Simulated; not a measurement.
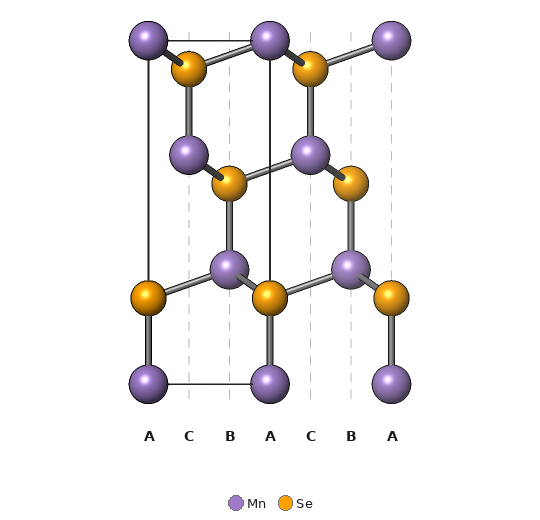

Projection along an edge of the hexagonal mesh, stacking direction [111] upwards. The dashed lines mark the three columns A (0, 0), B (1/3, 2/3) and C (2/3, 1/3). The box is the hexagonal cell of the face-centred cubic lattice. The sequence starts with the first layer at or above the cell's origin.

MnSe (space group F-43m, No. 216). Coordinates: a calculation's input that goes back to an entry of the Crystallography Open Database (an earlier step may have relaxed or displaced it).

Read off the stacking sequence over one period.

Answer. Mn(A) – Se(A) – Mn(B) – Se(B) – Mn(C) – Se(C) (six layers in 10.08 Å).

How are the Se layers alone stacked?

Answer. Se layers alone: ABC, the cubic close-packed type.

Which positions between or in the Se layers do the other atoms fill?

Answer. Mn: three tetrahedral sites, counted in one hexagonal cell.

What short polytype symbol fits?

Answer. Polytype symbol 3C, the symbol of a tetrahedral polytype (number of double layers in the repeat and lattice).

Heights of the layers:

```tsv
layer	atoms (column)	height (Å)	to next (Å)
1	Mn(A)	0.00	2.52
2	Se(A)	2.52	0.84
3	Mn(B)	3.36	2.52
4	Se(B)	5.88	0.84
5	Mn(C)	6.72	2.52
6	Se(C)	9.24	0.84
```

Timing: the calculation behind this (2 atoms in its input) took 86 s of wall time on one thread (processor not recorded). The program was a development build.
